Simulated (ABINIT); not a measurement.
```yaml
crystal:
  lattice:
    - [3.20776, 0.00000, 0.00000]
    - [0.00000, 3.20776, 0.00000]
    - [0.00000, 0.00000, 3.20776]
  atoms:
    - { symbol: Au, position: [0.00000, 0.00000, 0.00000] }
    - { symbol: Mn, position: [0.50000, 0.50000, 0.50000] }
```

Space group Pm-3m; a structure from a database of computed crystals, not necessarily the ambient phase; computed pressure about −6 GPa in this cell; spin-polarised.

Level of theory: Kohn-Sham DFT of a periodic cell, PBEsol, JTH PAW PBE v2.0 (ABINIT).

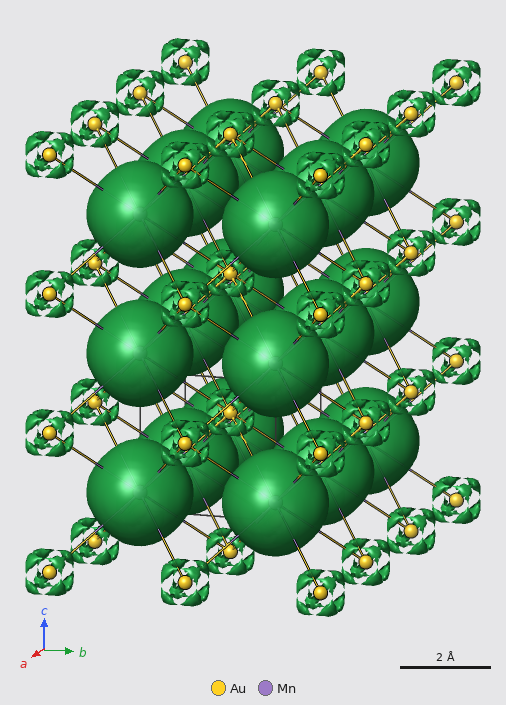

MnAu. Isosurfaces of the spin density (up minus down) at +0.06 (green) and −0.06 e/Å³ (red), seen slightly off an axis. Sticks mark near contacts.

Core electrons are frozen (PAW), and the valence fields are smoothed inside the atomic spheres.

**Which atoms carry the moments, and with what signs?**

The spin density sits on Mn: +3.8 μB in one cell of 2 atoms, with smaller moments on other sites: Au (up to +0.07 μB): parallel moments, as they must be, since the calculation's own cell holds one magnetic site. The cell of the calculation (2 atoms) carries 4.1 μB of net spin moment. Only one sign reaches the isovalue.

Run time: the PBEsol band structure behind this (2 atoms in its input) took 3.2 min of wall time on one thread of Intel Xeon Platinum 8488C (Sapphire Rapids). Command: `abinit run.abi > log 2>&1`. The host was shared, so the time is rough.
